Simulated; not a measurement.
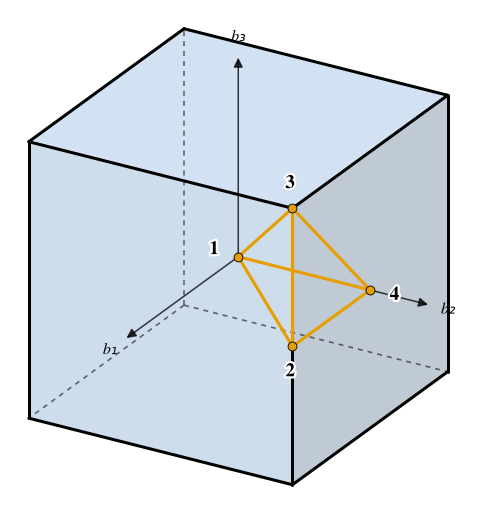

The first Brillouin zone of a simple cubic lattice (cP; extended symbol cP2) is drawn with its special points numbered. Crystal: Hf, the input geometry of an electronic-structure calculation (not necessarily at equilibrium); the starting structure was generated, so it need not be a known form of this composition. The drawing is computed from the coordinates (standard cell, symmetry found to 0.002 Å).

a = 2.956 Å, b = 2.956 Å, c = 2.956 Å, α = 90.00°, β = 90.00°, γ = 90.00°.

Labels and path follow the convention of Hinuma et al. (2017), as computed by seekpath; the arrows show the directions of the reciprocal primitive vectors b₁, b₂, b₃, in which coordinates are given.

Q: Which special point is each number?

A:
| no. | label | coordinates |
| --- | --- | --- |
| 1 | Γ | (0, 0, 0) |
| 2 | M | (1/2, 1/2, 0) |
| 3 | R | (1/2, 1/2, 1/2) |
| 4 | X | (0, 1/2, 0) |

Run time: the run behind this took 0.96 s (wall time) on 2 threads of Intel Xeon 6975P-C (Granite Rapids). The host was shared, so the time is rough. The program was a development build.
